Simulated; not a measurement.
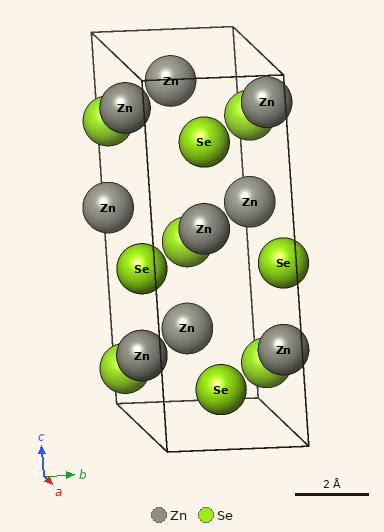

Spheres-only model, viewed slightly off an axis. The conventional unit cell is outlined; an atom on or near a face, edge or corner is repeated at each equivalent position.

Lattice: a = 6.941 Å, b = 4.008 Å, c = 10.412 Å, α = 90.00°, β = 109.47°, γ = 90.00°.

**What composition does the cell have?**

ZnSe. The cell holds 6 Zn, 6 Se, counting shared atoms by their share.

**Lattice type?**

Base-centred monoclinic.

**Identify the space group.**

Cm (No. 8).

The cell started as a structure as deposited in the Crystallography Open Database. The cell was then strained or its atoms displaced on purpose. A calculation with the program used it as input.

Time and hardware: the LDA single point behind this (6 atoms in its input) took 17 s on 2 threads of Arm Neoverse V2, with a peak memory of 0.54 GiB. The host was shared, and the program was a development build.
